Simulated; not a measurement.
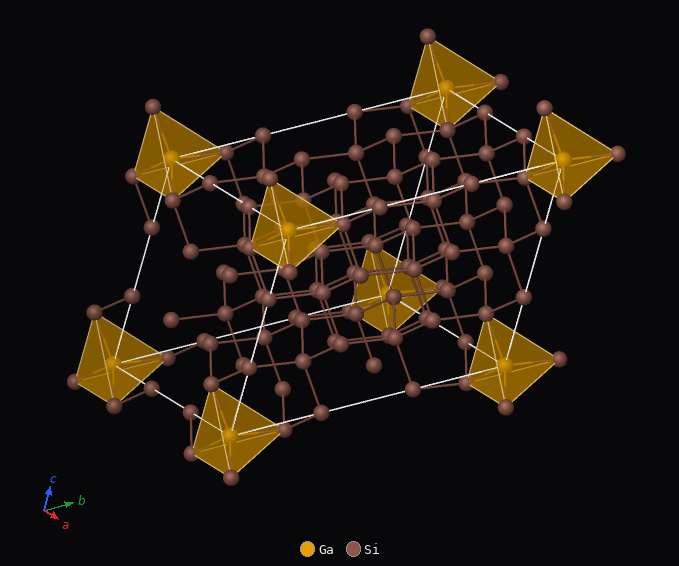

This polyhedral model is shown slightly off an axis. Lines trace the edges of the simulation cell. A few atoms beyond the faces are included.

The composition is GaSi53.

Give the coordination environment of Ga.

Answer. Each Ga has four Si in a tetrahedral arrangement.

How do the bonded atoms link up through the crystal?

Answer. The bonds build a three-dimensional framework.

State the type of polyhedra and their mode of sharing.

Answer. The polyhedra are GaSi4 tetrahedra; they share no atoms with one another.

Provenance: a structure listed in the Materials Project, repeated into a supercell with a point defect put in. The atoms were relaxed in a fixed cell with the program, DFT PBE, scalar-relativistic, plane waves, PAW.

Run time: the PBE relaxation behind this (54 atoms in its input) took 22 min on 8 threads of AMD EPYC (Zen 3), with a peak memory of 8.4 GiB. The host was shared, and the program was a development build.
